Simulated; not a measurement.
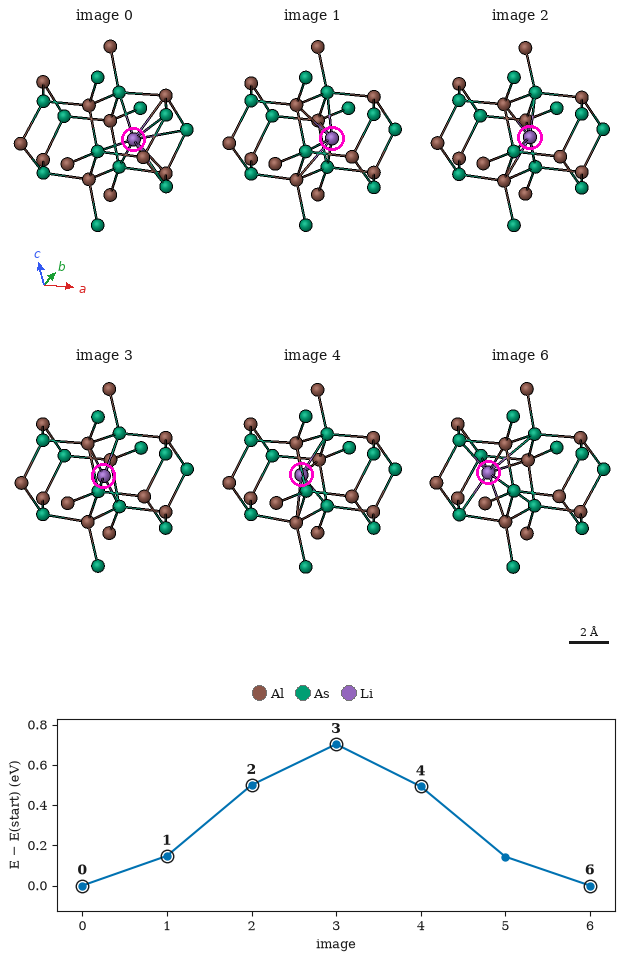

A search for the minimum-energy path of a defect cell of composition LiAl6As6 (cell charge +1) (13 atoms in the cell) by the nudged elastic band. Images are numbered from 0 (start) to 6 (end). The picture is a ball-and-stick view of the atoms within 5.3 Å of the middle of the path, seen slightly off an axis. The moving atom is ringed, with any periodic copies. Bonds to atoms that aren't drawn are left out.

All numbers below come from DFT PBE, scalar-relativistic, plane waves, PAW.

The input:
```yaml
crystal:
  lattice:
    - [0.0, 0.0, -6.6411715134]
    - [0.0, -7.0003498325, 0.0]
    - [-6.0624807904, 3.5001749163, 0.0]
  atoms:
    - { symbol: Al, position: [1.0039230432, 0.3501193398, 0.3501176614] }
    - { symbol: Al, position: [1.0039084505, -5.9348e-06, 0.6498906541] }
    - { symbol: Al, position: [1.0039145408, 0.6498844446, 0.9999936759] }
    - { symbol: Al, position: [0.4963371736, 0.3324630885, 1.6991e-06] }
    - { symbol: Al, position: [0.496328735, 1.6038e-06, 0.3324598722] }
    - { symbol: Al, position: [0.4963512304, 0.6675407954, 0.6675409418] }
    - { symbol: As, position: [0.6255632835, 0.3352020831, 0.3352028357] }
    - { symbol: As, position: [0.6255574683, 3.5464e-06, 0.6647989175] }
    - { symbol: As, position: [0.6255626184, 0.664803172, 1.0000041984] }
    - { symbol: As, position: [0.1238146894, 0.3220802376, -1.6991e-06] }
    - { symbol: As, position: [0.1238055421, -1.6038e-06, 0.3220847524] }
    - { symbol: As, position: [0.1238327724, 0.6779195463, 0.6779200757] }
    - { symbol: Li, position: [0.8042164367, 3.80484e-05, 4.648e-05] }
total_charge: 1
basis:
  ecutwfc: 420
  xc_grid: 2
kpoints:
  mp_grid: { grid: [2, 3, 3], shift: [0.5, 0.0, 0.0] }
hamiltonian:
  xc: pbe
scf:
  occupations: { method: gaussian, width: 0.02 }
output:
  forces: true
neb:
  images: 5
  f_tol: 0.05
  max_iterations: 70
  order_check: false
  final_atoms:
    - { symbol: Al, position: [0.9963371736, 0.3324613894, 0.3324630885] }
    - { symbol: Al, position: [0.9963512304, -1.464e-07, 0.6675407954] }
    - { symbol: Al, position: [0.996328735, 0.6675417316, 1.0000016038] }
    - { symbol: Al, position: [0.5039084505, 0.3501034111, -5.9348e-06] }
    - { symbol: Al, position: [0.5039230432, 1.6784e-06, 0.3501193398] }
    - { symbol: Al, position: [0.5039145408, 0.6498907687, 0.6498844446] }
    - { symbol: As, position: [0.6238146894, 0.3220819367, 0.3220802376] }
    - { symbol: As, position: [0.6238327724, -5.294e-07, 0.6779195463] }
    - { symbol: As, position: [0.6238055421, 0.6779136438, 0.9999983962] }
    - { symbol: As, position: [0.1255574683, 0.3352046289, 3.5464e-06] }
    - { symbol: As, position: [0.1255632835, -7.525e-07, 0.3352020831] }
    - { symbol: As, position: [0.1255626184, 0.6647989736, 0.664803172] }
    - { symbol: Li, position: [0.3042164367, -8.4316e-06, 3.80484e-05] }
```

Launched with:
```bash
dft run input.yaml --threads 4 --pin off --max-ram 10240MiB --backend cpu --events-out ev --progress --plain --runs-dir out
```

### Read off the barrier and say what moves.

The barrier is about 0.70 eV in both directions, with image 3 at the top; the ends have the same energy. The Li atom travels furthest, 3.32 Å from end to end, along −a, on a straight line. At the highest image its nearest neighbour (As) is 2.35 Å away, against 2.63 Å at the start, and the surrounding atoms stand up to 0.10 Å off the mean of their end positions. The band converged in 3 iterations. The largest component of the band force went from 1 to 0.033 eV/Å. The climbing image converged on the top of the path. Its curvatures weren't checked.

Limits of the set-up: the periodic images lie only 6.6 Å apart, so the values are limited by the cell's size; the cell is charged, on a uniform background, and energies carry no finite-size correction.

The run took 110 s on 4 threads of Intel(R) Xeon(R) Platinum 8259CL CPU @ 2.50GHz (Skylake/Cascade Lake), on a shared host, peak memory 1.5 GiB.
